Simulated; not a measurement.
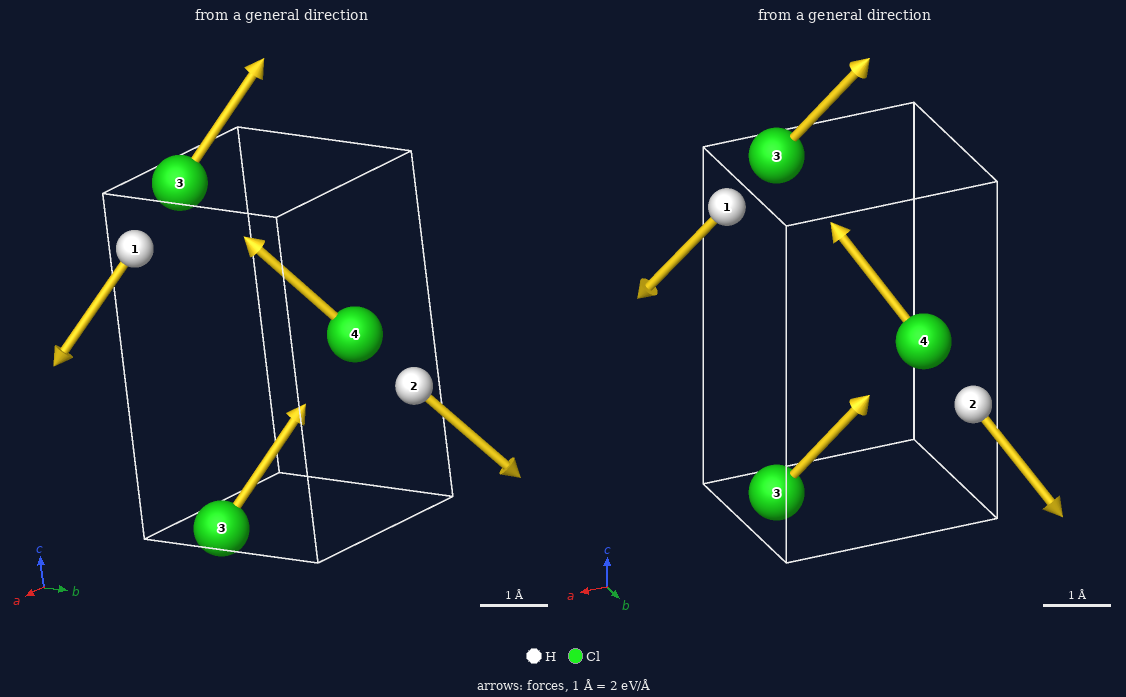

A spheres-only rendering, viewed from two general directions. Atoms at the boundary of the simulation cell (the box) are drawn once for each face, edge or corner they touch. The arrows are the computed forces on the atoms.

System: HCl. The numbers come from an electronic-structure code, DFT LDA, scalar-relativistic, plane waves, PAW, using E_cut = 420 eV, k-mesh 6×6×4, Gaussian smearing of 0.05 eV, no spin polarisation.

Is the structure at rest?

Answer. No. The atoms still feel forces of up to about 3.8 eV/Å, far above a usual threshold of 0.01 to 0.03 eV/Å.

On which atom is the force largest?

Answer. H1, H2, Cl3 and Cl4, about 3.8 eV/Å.

How do the mean forces compare between the elements?

Answer. Mean magnitudes: about H 3.8 eV/Å, Cl 3.8 eV/Å.

Source of the structure: a structure as deposited in the Crystallography Open Database. The cell was then strained or its atoms displaced on purpose. The program was used for an electronic-structure calculation on it.

Cost: the LDA single point behind this (4 atoms in its input) took 3.9 s of wall time on one thread (processor not recorded). The command was `dft run input.yaml --threads 1 --pin off --max-ram 1228MiB --backend cpu --events-out ev --progress --plain --runs-dir out`. The program was a development build.
